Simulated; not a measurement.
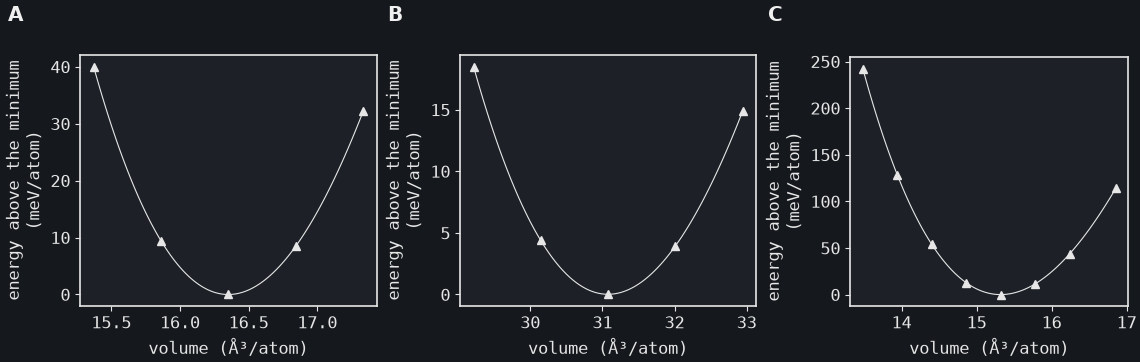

Each panel shows the energy above the minimum against volume for one of these solids: Mo, Im-3m (No. 229); SnTe, Fm-3m (No. 225); YSi₂Ir₂, P4/nmm (No. 129).

Method: third-order Birch-Murnaghan fit to density functional energies at scaled volumes of the given relaxed cell, shape and atoms relaxed at each volume; energies count from the fitted minimum; plane waves with PAW datasets, Γ-centred k mesh. Level: PBEsol, no spin polarisation.

Question: Match the panels to the solids.

Answer: A is YSi₂Ir₂ (energy above the minimum from 0.0 meV/atom to 40.0 meV/atom, V0 16.35 Å³/atom, B0 195 GPa); B is SnTe (energy above the minimum from 0.0 meV/atom to 18.5 meV/atom, V0 31.08 Å³/atom, B0 47.3 GPa); C is Mo (energy above the minimum from 0.0 meV/atom to 242.5 meV/atom, V0 15.32 Å³/atom, B0 281 GPa).

For SnTe, limits of the calculation: a crossing between the sampled k points may be missed; bands touch, and spin-orbit coupling could open a gap.

Time and hardware: 18 of the runs behind this took 1.4 s to 2.8 min of wall time each (median 2.9 s), on 1 to 4 threads of various Arm Neoverse and Intel Xeon processors. The hosts were shared, and the program was a development build.
